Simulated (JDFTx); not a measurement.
**AlCu: geometry relaxation (part 1 of 2)**

System: AlCu (Pm-3m, 2 atoms in the cell).
Method: Kohn-Sham DFT of a periodic cell, TPSS, SG15-PBE-1.2, no spin polarisation (JDFTx 1.7.0 (patched build)).

The structure derives from a Materials Project entry.

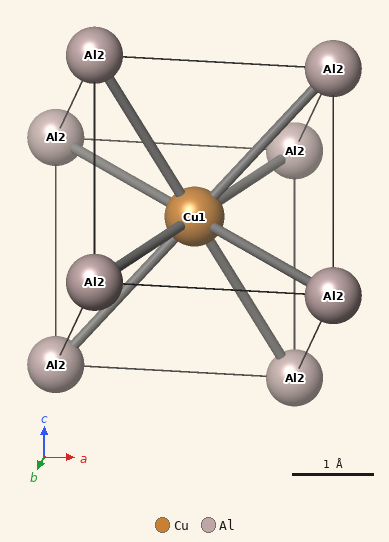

The structure as given in the input (ball-and-stick view of the cell of the calculation, seen at an oblique angle; atoms are numbered from 1 in the order of the input). An atom can appear more than once, as a periodic image. Near neighbours in the periodic cell (some may lie outside the picture): Cu has 8 Al at 2.60 Å; Al has 8 Cu at 2.60 Å.

Results in brief

| quantity | value |
| --- | --- |
| outcome | converged |
| space group (tolerance 0.01 Å) | Pm-3m (221) |
| electrons treated | 30 |
| free energy | −6849.0715 eV |
| Fermi energy | 14.528 eV |
| gap on the k-point mesh | none (metallic) |
| pressure | 0.00 GPa |
| final volume | 27.99 Å³ |
| largest force (length of the vector) at the end | under 0.001 eV/Å |
| final cell | a = 3.036 Å, b = 3.036 Å, c = 3.036 Å, α = 90.00°, β = 90.00°, γ = 90.00° |
| hardware | 1 thread of Arm Neoverse V1, 24 GiB of memory available, shared host |

Remarks

Settings chosen away from the usual ones: functional set to TPSS. The settings depart from the standard set-up of this series, which can bear on the numbers. Points of doubt noted for this run: coarse mesh; metagga forces on grid.

Input file
```
lattice \
    2.9975090000     0.0000000000     0.0000000000 \
    0.0000000000     2.9975090000     0.0000000000 \
    0.0000000000     0.0000000000     2.9975090000
latt-scale 1.889726124626 1.889726124626 1.889726124626
coords-type Lattice
ion Cu     0.5000000000     0.5000000000     0.5000000000 1
ion Al     0.0000000000     0.0000000000     0.0000000000 1

ion-species pseudo/Cu.upf
ion-species pseudo/Al.upf
elec-cutoff 50 400
elec-ex-corr mgga-TPSS
kpoint-folding 3 3 3
elec-smearing Fermi 0.0018374661
elec-n-bands 22
electronic-SCF nIterations 100 energyDiffThreshold 1e-09
electronic-minimize nIterations 30 energyDiffThreshold 1e-7
forces-output-coords Cartesian
lattice-minimize nIterations 40 energyDiffThreshold 1e-6

dump-name run.$VAR
dump End Ecomponents EigStats BandEigs Kpoints Forces Stress
```

Command:
```bash
jdftx -c 1 -i AlCu.in -o AlCu.out
```

The program's output
```
*************** JDFTx 1.7.0 (patched build) ***************

Input parsed successfully to the following command list (including defaults):
[... the input with its defaults ...]

---------- Setting up symmetries ----------

Found 48 point-group symmetries of the bravais lattice
Found 48 space-group symmetries with basis
Applied RMS atom displacement 0 bohrs to make symmetries exact.

---------- Initializing the Grid ----------
R =
[      5.66447            0            0  ]
[            0      5.66447            0  ]
[            0            0      5.66447  ]
unit cell volume = 181.752
G =
[    1.10923          0          0  ]
[          0    1.10923          0  ]
[          0          0    1.10923  ]
Minimum fftbox size, Smin = [  52  52  52  ]
Chosen fftbox size, S = [  54  54  54  ]

---------- Initializing tighter grid for wavefunction operations ----------
R =
[      5.66447            0            0  ]
[            0      5.66447            0  ]
[            0            0      5.66447  ]
unit cell volume = 181.752
G =
[    1.10923          0          0  ]
[          0    1.10923          0  ]
[          0          0    1.10923  ]
Minimum fftbox size, Smin = [  40  40  40  ]
Chosen fftbox size, S = [  40  40  40  ]

---------- Exchange Correlation functional ----------
Initalized TPSS mGGA exchange.
Initalized TPSS mGGA correlation.

---------- Setting up pseudopotentials ----------
Width of ionic core gaussian charges (only for fluid interactions / plotting) set to 0

Reading pseudopotential file 'pseudo/Cu.upf':
  'Cu' pseudopotential, 'PBE' functional
  Generated using ONCVPSP code by D. R. Hamann
  19 valence electrons, 0 orbitals, 6 projectors, 602 radial grid points, with lMax = 2
  Core radius for overlap checks: 1.69 bohrs.

Reading pseudopotential file 'pseudo/Al.upf':
  'Al' pseudopotential, 'PBE' functional
  Generated using ONCVPSP code by D. R. Hamann
  11 valence electrons, 0 orbitals, 4 projectors, 602 radial grid points, with lMax = 1
  Core radius for overlap checks: 2.11 bohrs.

Initialized 2 species with 2 total atoms.

Folded 1 k-points by 3x3x3 to 27 k-points.

---------- Setting up k-points, bands, fillings ----------
Reduced to 4 k-points under symmetry.
Computing the number of bands and number of electrons
Calculating initial fillings.
nElectrons:  30.000000   nBands: 22   nStates: 4

----- Setting up reduced wavefunction bases (one per k-point) -----
average nbasis = 3072.259 , ideal nbasis = 3069.213

---------- Setting up ewald sum ----------
Optimum gaussian width for ewald sums = 2.013250 bohr.
Real space sum over 1331 unit cells with max indices [  5  5  5  ]
Reciprocal space sum over 2197 terms with max indices [  6  6  6  ]

---------- Allocating electronic variables ----------
Initializing wave functions:  (No orbitals for LCAO)  bandwidth-limited random numbers

--------- Lattice Minimization ---------

Setting the auxilliary hamiltonian equal to the subspace hamiltonian.

-------- Electronic minimization -----------
Will mix electronic and kinetic density at each iteration.
	FillingsUpdate:  mu: +1.789869388  nElectrons: 30.000000
	FillingsUpdate:  mu: -0.427843603  nElectrons: 30.000000
SCF: Cycle:  0   F: -234.168072752828834   dF: -1.008e+02   |Residual|: 2.554e+01   |deigs|: 4.588e+00
	FillingsUpdate:  mu: -0.327814212  nElectrons: 30.000000
SCF: Cycle:  1   F: -236.304778058009020   dF: -2.137e+00   |Residual|: 4.149e+01   |deigs|: 1.008e+00
	FillingsUpdate:  mu: -1.757291195  nElectrons: 30.000000
SCF: Cycle:  2   F: -218.347720786788386   dF: +1.796e+01   |Residual|: 8.693e+01   |deigs|: 2.011e+00
	FillingsUpdate:  mu: +1.470492220  nElectrons: 30.000000
SCF: Cycle:  3   F: -177.750680542760080   dF: +4.060e+01   |Residual|: 4.670e+01   |deigs|: 5.933e+00
	FillingsUpdate:  mu: +1.038100047  nElectrons: 30.000000
SCF: Cycle:  4   F: -228.310591278160246   dF: -5.056e+01   |Residual|: 2.365e+01   |deigs|: 1.004e+00
	FillingsUpdate:  mu: +0.948911460  nElectrons: 30.000000
SCF: Cycle:  5   F: -238.593044369404765   dF: -1.028e+01   |Residual|: 1.878e+01   |deigs|: 1.003e-01
	FillingsUpdate:  mu: +0.925002561  nElectrons: 30.000000
SCF: Cycle:  6   F: -238.880326940786176   dF: -2.873e-01   |Residual|: 1.808e+01   |deigs|: 4.700e-02
	FillingsUpdate:  mu: +0.655355165  nElectrons: 30.000000
SCF: Cycle:  7   F: -251.137350845859260   dF: -1.226e+01   |Residual|: 3.168e+00   |deigs|: 2.278e-01
	FillingsUpdate:  mu: +0.577464350  nElectrons: 30.000000
SCF: Cycle:  8   F: -251.652814283218703   dF: -5.155e-01   |Residual|: 2.439e+00   |deigs|: 1.104e-01
	FillingsUpdate:  mu: +0.547099730  nElectrons: 30.000000
SCF: Cycle:  9   F: -251.601186024962374   dF: +5.163e-02   |Residual|: 3.355e+00   |deigs|: 5.088e-02
	FillingsUpdate:  mu: +0.560688246  nElectrons: 30.000000
SCF: Cycle: 10   F: -251.607967009830105   dF: -6.781e-03   |Residual|: 4.152e+00   |deigs|: 1.867e-02
	FillingsUpdate:  mu: +0.489476167  nElectrons: 30.000000
SCF: Cycle: 11   F: -250.414685226972182   dF: +1.193e+00   |Residual|: 9.209e+00   |deigs|: 3.381e-01
	FillingsUpdate:  mu: +0.503532278  nElectrons: 30.000000
SCF: Cycle: 12   F: -250.782397031556968   dF: -3.677e-01   |Residual|: 7.870e+00   |deigs|: 1.084e-01
	FillingsUpdate:  mu: +0.516043702  nElectrons: 30.000000
SCF: Cycle: 13   F: -251.166597073975737   dF: -3.842e-01   |Residual|: 5.055e+00   |deigs|: 9.272e-02
	FillingsUpdate:  mu: +0.516307951  nElectrons: 30.000000
SCF: Cycle: 14   F: -251.186581897293649   dF: -1.998e-02   |Residual|: 4.742e+00   |deigs|: 4.197e-03
	FillingsUpdate:  mu: +0.574187856  nElectrons: 30.000000
SCF: Cycle: 15   F: -251.670222790937686   dF: -4.836e-01   |Residual|: 1.253e+00   |deigs|: 2.027e-01
	FillingsUpdate:  mu: +0.563298407  nElectrons: 30.000000
SCF: Cycle: 16   F: -251.697485920704281   dF: -2.726e-02   |Residual|: 1.785e-01   |deigs|: 2.229e-02
	FillingsUpdate:  mu: +0.555678691  nElectrons: 30.000000
SCF: Cycle: 17   F: -251.691096735918080   dF: +6.389e-03   |Residual|: 7.328e-01   |deigs|: 1.666e-02
	FillingsUpdate:  mu: +0.563391756  nElectrons: 30.000000
SCF: Cycle: 18   F: -251.697308500411566   dF: -6.212e-03   |Residual|: 1.064e-01   |deigs|: 1.850e-02
	FillingsUpdate:  mu: +0.564869631  nElectrons: 30.000000
SCF: Cycle: 19   F: -251.695353143523135   dF: +1.955e-03   |Residual|: 2.134e-01   |deigs|: 3.259e-03
	FillingsUpdate:  mu: +0.566056628  nElectrons: 30.000000
SCF: Cycle: 20   F: -251.693026226902816   dF: +2.327e-03   |Residual|: 3.571e-01   |deigs|: 2.457e-03
	FillingsUpdate:  mu: +0.562893656  nElectrons: 30.000000
SCF: Cycle: 21   F: -251.697409093652681   dF: -4.383e-03   |Residual|: 1.410e-01   |deigs|: 6.247e-03
	FillingsUpdate:  mu: +0.559793006  nElectrons: 30.000000
SCF: Cycle: 22   F: -251.698014740295292   dF: -6.056e-04   |Residual|: 1.194e-01   |deigs|: 6.528e-03
	FillingsUpdate:  mu: +0.560539636  nElectrons: 30.000000
SCF: Cycle: 23   F: -251.698217188355301   dF: -2.024e-04   |Residual|: 3.542e-02   |deigs|: 1.651e-03
	FillingsUpdate:  mu: +0.560981215  nElectrons: 30.000000
SCF: Cycle: 24   F: -251.698245807205609   dF: -2.862e-05   |Residual|: 1.056e-02   |deigs|: 9.423e-04
	FillingsUpdate:  mu: +0.560906141  nElectrons: 30.000000
SCF: Cycle: 25   F: -251.698247263354659   dF: -1.456e-06   |Residual|: 1.873e-03   |deigs|: 1.788e-04
	FillingsUpdate:  mu: +0.560875261  nElectrons: 30.000000
SCF: Cycle: 26   F: -251.698247102947249   dF: +1.604e-07   |Residual|: 4.928e-03   |deigs|: 8.935e-05
	FillingsUpdate:  mu: +0.560898946  nElectrons: 30.000000
SCF: Cycle: 27   F: -251.698247307673284   dF: -2.047e-07   |Residual|: 9.212e-04   |deigs|: 5.796e-05
	FillingsUpdate:  mu: +0.560901762  nElectrons: 30.000000
SCF: Cycle: 28   F: -251.698247317610338   dF: -9.937e-09   |Residual|: 4.814e-04   |deigs|: 1.108e-05
	FillingsUpdate:  mu: +0.560902207  nElectrons: 30.000000
SCF: Cycle: 29   F: -251.698247319149289   dF: -1.539e-09   |Residual|: 4.158e-05   |deigs|: 2.125e-06
	FillingsUpdate:  mu: +0.560901490  nElectrons: 30.000000
SCF: Cycle: 30   F: -251.698247319697003   dF: -5.477e-10   |Residual|: 1.734e-05   |deigs|: 1.880e-06
	FillingsUpdate:  mu: +0.560901211  nElectrons: 30.000000
SCF: Cycle: 31   F: -251.698247319786589   dF: -8.959e-11   |Residual|: 8.064e-06   |deigs|: 6.804e-07
SCF: Converged (|Delta E|<1.000000e-09 for 2 iters).

Setting wave functions to eigenvectors of Hamiltonian
# Lattice vectors:
R =
[      5.66447            0            0  ]
[            0      5.66447            0  ]
[            0            0      5.66447  ]
unit cell volume = 181.752

# Strain tensor in Cartesian coordinates:
[            0            0            0  ]
[            0            0            0  ]
[            0            0            0  ]

# Stress tensor in Cartesian coordinates [Eh/a0^3]:
[ -0.000138971            0            0  ]
[            0 -0.000138971            0  ]
[            0            0 -0.000138971  ]

# Ionic positions in lattice coordinates:
ion Cu   0.500000000000000   0.500000000000000   0.500000000000000 1
ion Al   0.000000000000000   0.000000000000000   0.000000000000000 1

# Forces in Cartesian coordinates:
force Cu   0.000000000000000  -0.000000000000000  -0.000000000000000 1
force Al  -0.000000000000000   0.000000000000000  -0.000000000000000 1

# Energy components:
   Eewald =     -150.3041149571322137
       EH =       77.4115036793971427
     Eloc =     -189.5417023210041236
      Enl =      -76.9866905749250066
      Exc =      -25.1599096171468588
       KE =      112.8841779505308978
-------------------------------------
     Etot =     -251.6967358402801551
       TS =        0.0015114795064285
-------------------------------------
        F =     -251.6982473197865886

LatticeMinimize: Iter:   0  F: -251.698247319786589  |grad|_K:  7.723e-03

-------- Electronic minimization -----------
Will mix electronic and kinetic density at each iteration.
	FillingsUpdate:  mu: +0.560901211  nElectrons: 30.000000
	FillingsUpdate:  mu: +0.557556785  nElectrons: 30.000000
SCF: Cycle:  0   F: -251.697647323369893   dF: +4.302e-04   |Residual|: 2.592e-01   |deigs|: 1.012e-05
	FillingsUpdate:  mu: +0.560652263  nElectrons: 30.000000
SCF: Cycle:  1   F: -251.697908825254558   dF: -2.615e-04   |Residual|: 1.243e-01   |deigs|: 6.947e-03
	FillingsUpdate:  mu: +0.559007174  nElectrons: 30.000000
SCF: Cycle:  2   F: -251.698294493388943   dF: -3.857e-04   |Residual|: 3.924e-02   |deigs|: 3.606e-03
	FillingsUpdate:  mu: +0.559209427  nElectrons: 30.000000
SCF: Cycle:  3   F: -251.698304715216921   dF: -1.022e-05   |Residual|: 8.260e-03   |deigs|: 5.945e-04
	FillingsUpdate:  mu: +0.559219369  nElectrons: 30.000000
SCF: Cycle:  4   F: -251.698305030922910   dF: -3.157e-07   |Residual|: 3.130e-03   |deigs|: 4.954e-05
	FillingsUpdate:  mu: +0.559236992  nElectrons: 30.000000
SCF: Cycle:  5   F: -251.698305129526773   dF: -9.860e-08   |Residual|: 1.070e-03   |deigs|: 3.959e-05
	FillingsUpdate:  mu: +0.559236328  nElectrons: 30.000000
SCF: Cycle:  6   F: -251.698305136163299   dF: -6.637e-09   |Residual|: 1.093e-03   |deigs|: 3.767e-06
	FillingsUpdate:  mu: +0.559231052  nElectrons: 30.000000
SCF: Cycle:  7   F: -251.698305142163377   dF: -6.000e-09   |Residual|: 1.222e-04   |deigs|: 1.435e-05
	FillingsUpdate:  mu: +0.559230873  nElectrons: 30.000000
SCF: Cycle:  8   F: -251.698305142599821   dF: -4.364e-10   |Residual|: 1.388e-04   |deigs|: 2.149e-06
	FillingsUpdate:  mu: +0.559230285  nElectrons: 30.000000
SCF: Cycle:  9   F: -251.698305142829497   dF: -2.297e-10   |Residual|: 7.873e-05   |deigs|: 1.375e-06
SCF: Converged (|Delta E|<1.000000e-09 for 2 iters).

Setting wave functions to eigenvectors of Hamiltonian
LatticeMinimize: 	Wolfe criterion not satisfied: alpha: 1  (E-E0)/|gdotd0|: -0.96938  gdotd/gdotd0: 0.942494 (taking cubic step)
```
